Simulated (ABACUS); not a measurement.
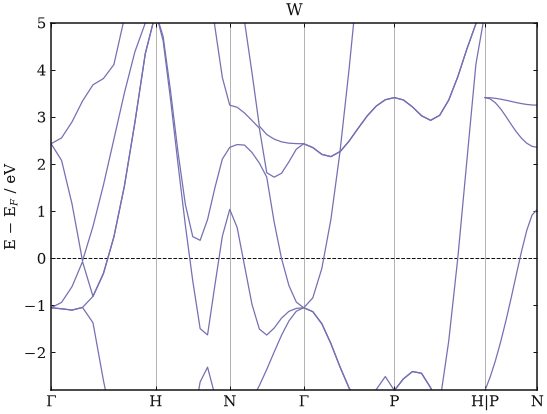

Band structure. Energies are counted from the Fermi level.

Structure: bcc W, space group Im-3m, 1 atom in the primitive cell; cubic a = 3.165 Å.

ABACUS 3.10.1; rSCAN, SG15 ONCV 1.2 PBE, no spin polarisation, no spin-orbit coupling, 1170 eV cutoff, Fermi-Dirac smearing of 0.05 eV.

**Does this material conduct, going by its bands?**

A metal: bands cross the Fermi level along this path.

**Which levels at Γ lie nearest to the Fermi level?**

At Γ the nearest levels lie 1.05 eV below and 2.43 eV above the Fermi level.

The density is read from an earlier self-consistent run, whose mesh may be coarse. The potentials were made for another functional. Spin-orbit coupling is left out, which matters for W. Bands are joined in order of energy, so crossings between the computed points show as kinks or gaps.

Time and hardware: the rSCAN band structure behind this took 6 s of wall time on 4 MPI ranks of AMD EPYC 9R45 (Zen 5). Command: `OMP_NUM_THREADS=1 mpirun -np 4 abacus > log`. The host was shared, so the time is rough.
